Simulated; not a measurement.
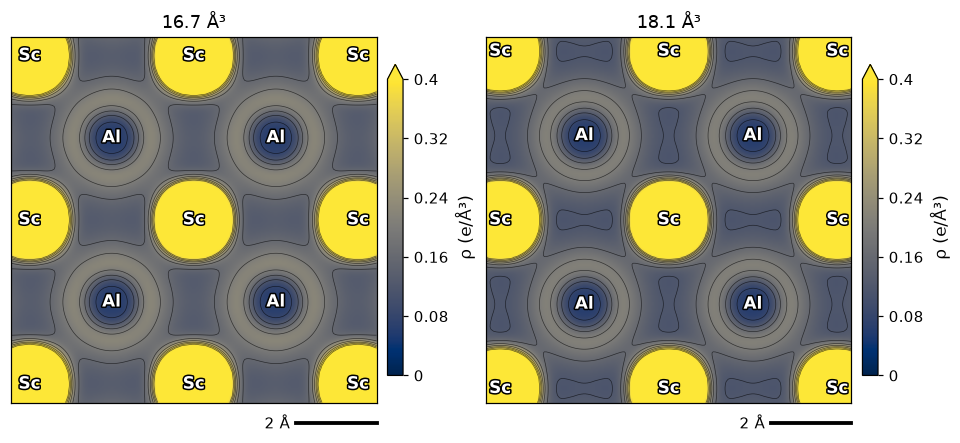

ScAl$_{3}$. The valence charge density (pseudo) of cells scaled evenly to different volumes (given per atom above each panel), on the (010) plane of each (indices in the axes of the cell below), at one length scale and on one colour scale.

A structure from a database of computed crystals, not necessarily the ambient phase.

Method: Kohn-Sham DFT of a periodic cell, PBEsol, built-in PAW.

Core electrons are frozen (PAW), and the valence fields are smoothed inside the atomic spheres.

The largest cell:

```yaml
crystal:
  lattice:
    - [4.16798, 0.00000, 0.00000]
    - [0.00000, 4.16798, 0.00000]
    - [0.00000, 0.00000, 4.16798]
  atoms:
    - { symbol: Sc, position: [0.00000, 0.00000, 0.00000] }
    - { symbol: Al, position: [0.50000, 0.50000, 0.00000] }
    - { symbol: Al, position: [0.00000, 0.50000, 0.50000] }
    - { symbol: Al, position: [0.50000, 0.00000, 0.50000] }
```

| volume (Å³/atom) | Sc–Al contact in the plane (Å) | ρ at its midpoint (e/Å³) | pressure (GPa) | 
| --- | --- | --- | --- |
| 16.74 | 2.871 | 0.179 | 0.7 | 
| 17.42 | 2.910 | ? | ? | 
| 18.10 | 2.947 | 0.163 | −5.7 | 

**What values belong in the row with question marks?**

Over the known rows ln ρ falls by 1.23 per Å of Sc–Al distance (the line through the two), which gives 0.171 e/Å³ at 2.910 Å; the calculation gives 0.171 e/Å³. For the pressure, a straight line in volume between the neighbouring rows gives −2.5 GPa; the calculation gives −2.8.

Time and hardware: 3 timed runs behind this (PBEsol single point; inputs of 4 atoms) took 0.8 to 0.94 s of wall time each, on 2 threads of Intel Xeon Platinum 8488C (Sapphire Rapids). Launch command: `dft run input.yaml --threads 2 --pin off --max-ram 5632MiB --backend cpu --events-out ev --progress --plain --runs-dir out`. The hosts were shared, so the times are rough. The program was a development build.
